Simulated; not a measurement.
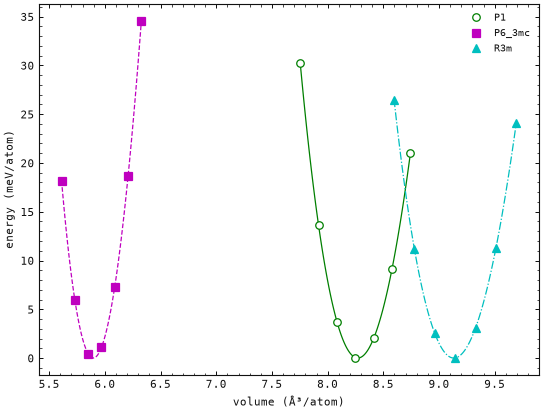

The plot gives the computed energy against volume, with one curve for each structure, for BN. Each energy curve has its own zero, so the curves don't rank the structures.

Computed with an electronic-structure code: plane-wave DFT, no spin polarisation; energies at scaled volumes of the given cell, shape and fractions fixed, counted from the fit's minimum, third-order Birch-Murnaghan fit. Level: r2SCAN.

- occupations: Fermi–Dirac
- smearing width: 0.05 eV
- potentials: built-in PAW
- wave cutoff: 500 eV
- density cutoff: 2000 eV

Settings that differ: P1: k mesh 13×13×9; P6_3mc: k mesh 12×12×6; R3m: k mesh 12×12×12.

Tabulate the plotted points.

P1:
```json
{"volume (Å³/atom)": "7.7537", "energy (meV/atom)": "30.29"}
{"volume (Å³/atom)": "7.9187", "energy (meV/atom)": "13.62"}
{"volume (Å³/atom)": "8.0837", "energy (meV/atom)": "3.74"}
{"volume (Å³/atom)": "8.2486", "energy (meV/atom)": "0.05"}
{"volume (Å³/atom)": "8.4136", "energy (meV/atom)": "2.02"}
{"volume (Å³/atom)": "8.5786", "energy (meV/atom)": "9.15"}
{"volume (Å³/atom)": "8.7435", "energy (meV/atom)": "21.00"}
```

P6_3mc:
```json
{"volume (Å³/atom)": "5.6110", "energy (meV/atom)": "18.15"}
{"volume (Å³/atom)": "5.7303", "energy (meV/atom)": "5.93"}
{"volume (Å³/atom)": "5.8497", "energy (meV/atom)": "0.44"}
{"volume (Å³/atom)": "5.9691", "energy (meV/atom)": "1.10"}
{"volume (Å³/atom)": "6.0885", "energy (meV/atom)": "7.33"}
{"volume (Å³/atom)": "6.2079", "energy (meV/atom)": "18.65"}
{"volume (Å³/atom)": "6.3273", "energy (meV/atom)": "34.60"}
```

R3m:
```json
{"volume (Å³/atom)": "8.5960", "energy (meV/atom)": "26.50"}
{"volume (Å³/atom)": "8.7789", "energy (meV/atom)": "11.16"}
{"volume (Å³/atom)": "8.9618", "energy (meV/atom)": "2.52"}
{"volume (Å³/atom)": "9.1447", "energy (meV/atom)": "0.01"}
{"volume (Å³/atom)": "9.3276", "energy (meV/atom)": "3.09"}
{"volume (Å³/atom)": "9.5104", "energy (meV/atom)": "11.28"}
{"volume (Å³/atom)": "9.6933", "energy (meV/atom)": "24.12"}
```

Caveats: the atomic fractions, and in a volume scan the shape, are frozen while scaling, which makes layered, chain and framework solids too stiff.

Run times: 3 timed runs behind this (r2SCAN equation of state; inputs of 2 to 4 atoms) took 6.5 s to 2.3 min of wall time each, on 1 to 2 threads of various AMD EPYC and Intel Xeon processors. The hosts were shared, and the program was a development build.
